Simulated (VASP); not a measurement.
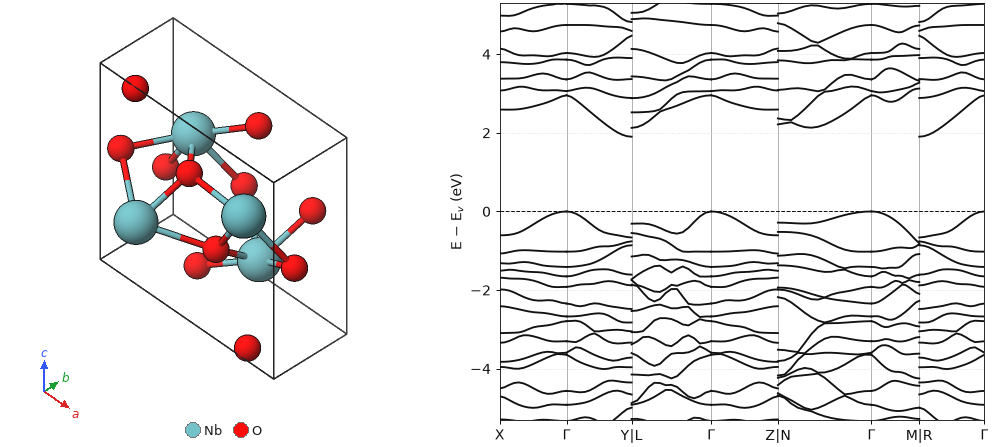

Band structure, beside the structure. Energies are counted from the top of the valence band.

The material is Nb$_{2}$O$_{5}$, space group C2 (No. 5), 7 atoms in the primitive cell; a = 4.06 Å, b = 4.06 Å, c = 5.85 Å, α = 111.41°, β = 111.41°, γ = 80.70°.

Computed with VASP: revPBE, VASP PAW PBE potentials, release 64 (Nb_sv, O), no spin polarisation, no spin-orbit coupling, 7×7×5 k mesh, 520 eV cutoff, Fermi-Dirac smearing of 0.05 eV.

**What does the band structure say about the gap?**

The material is gapped. The gap along this path is 1.90 eV and indirect, from the valence-band top at Γ to the conduction-band bottom at Y; the smallest direct gap is 2.43 eV, between N and Γ.

**How many bands meet at the valence-band top?**

The top valence level at Γ is a single band, not degenerate (spin aside).

The PAW data sets were made with another functional. LDA, GGA and most meta-GGA functionals understate gaps. The cell comes from a database of computed structures, and whether it is the stable form of this composition wasn't checked. In reduced coordinates of the cell that was run, X is (0, −0.5, 0.5), Y is (−0.5, 0, 0), L is (−0.5, −0.5, 0.5), Z is (0.5, 0, −0.5), N is (0.5, −0.5, 0), M is (0, 0, −0.5) and R is (0, −0.5, 0).

Cost: the revPBE band structure behind this (7 atoms in its input) took 7.5 min of wall time on one MPI rank of AMD EPYC 7R43 (Zen 3). Command: `mpirun -np 1 vasp_std > vasp.out`. The host was shared, so the time is rough.
